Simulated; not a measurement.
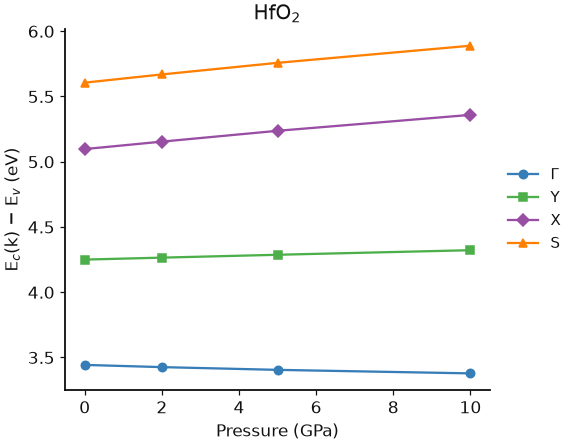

Lowest conduction level at each named k point, counted from the valence-band top at Γ. In reduced coordinates of the cell that was run, Y is (−0.5, 0, 0), X is (0, −0.5, 0) and S is (−0.5, −0.5, 0).

System: HfO₂, space group Pnma (No. 62), 12 atoms in the cell. Cell and atoms are relaxed at each pressure; at 0 GPa, a = 5.58 Å, b = 3.35 Å, c = 6.53 Å, α = 90.00°, β = 90.00°, γ = 90.00°. Level of theory: PBE, built-in PAW, no spin polarisation, no spin-orbit coupling, 4×6×3 k mesh, 420 eV cutoff.

Q: How does each level move from 0 GPa to 10 GPa?

A: Γ falls by 0.06 eV, Y rises by 0.07 eV, X rises by 0.26 eV and S rises by 0.28 eV.

Q: What are the pressure coefficients?

A: Straight lines through the points have slopes of −6 at Γ, +7 at Y, +26 at X and +28 at S (meV per GPa).

Q: Which of these conduction levels is lowest, and does that change?

A: The lowest is the one at Γ, over the whole range, so among these points the gap stays direct.

The values:
```csv
pressure,Γ (eV),Y (eV),X (eV),S (eV),volume (Å³/atom)
0 GPa,3.44,4.25,5.10,5.61,10.17
2 GPa,3.43,4.26,5.15,5.67,10.08
5 GPa,3.41,4.29,5.24,5.76,9.95
10 GPa,3.38,4.32,5.36,5.89,9.76
```

Spin-orbit coupling is left out, which matters for Hf. LDA, GGA and most meta-GGA functionals understate gaps. The usual form of HfO2 is monoclinic. A mesh with an odd division misses points of the zone boundary, where a smaller gap can lie.

Timing: 4 timed runs behind this (PBE cell relaxation; inputs of 12 atoms) took 37 to 61 s of wall time each, on 4 threads of Arm Neoverse V1 or Arm Neoverse V2. Launch command: `dft run input.yaml --threads 4 --pin off --max-ram 11264MiB --backend cpu --events-out ev --progress --plain --runs-dir out`. The hosts were shared, so the times are rough. The program was a development build.
